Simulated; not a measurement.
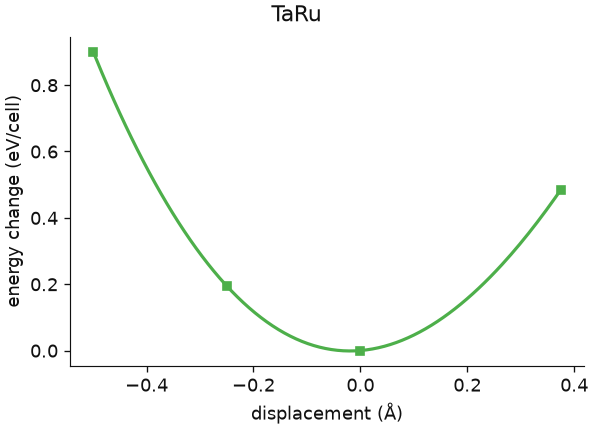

Plotted: energy change against displacement for TaRu, space group P4/mmm (No. 123).

Starting cell:
```
CELL_PARAMETERS angstrom
3.05300 0.00000 0.00000
0.00000 3.05300 0.00000
0.00000 0.00000 3.38900
ATOMIC_POSITIONS crystal
Ta 0.50000 0.50000 0.50000
Ru 0.00000 0.00000 0.00000
```

Calculation: all atoms of one element of a crystal moved along a line, all else fixed, by plane-wave density functional theory with PAW datasets, free energies less that of the undisturbed cell, pressure positive in compression; scalar-relativistic. Level: PBE, no spin polarisation.

- wave cutoff: 420 eV
- k mesh: 16×16×14
- occupations: Gaussian
- smearing width: 0.15 eV
- k shift: (0, 0, 0) (mesh steps)
- start: as given
- moved element: Ta
- direction: (0, 0, 1) (Cartesian unit vector)

From this curve and the settings, what does the calculation give for the force along the direction (sum over moved atoms) and pressure at the same points?

The force along the direction (sum over moved atoms) falls from 3.69 eV/Å at displacement −0.500 Å to −2.92 eV/Å at 0.375 Å, and changes sign near 0.00 Å. The pressure goes from 24.7 GPa at displacement −0.500 Å to 15.2 GPa at 0.375 Å, not monotonically, with a low of 3.2 GPa at 0.000 Å.

```csv
displacement (Å),force along the direction (sum over moved atoms) (eV/Å),pressure (GPa)
-0.500,3.69,24.7
-0.250,1.73,8.4
0.000,0.00,3.2
0.375,-2.92,15.2
```

Caveats: reference crystal is not relaxed.

Run times: 4 of the runs behind this (PBE single point; inputs of 2 atoms) took 12 to 30 s of wall time each, on one thread (processor not recorded). Launch command: `dft run input.yaml --threads 1 --pin off --max-ram 1228MiB --backend cpu --events-out ev --progress --plain --runs-dir out`. The program was a development build.
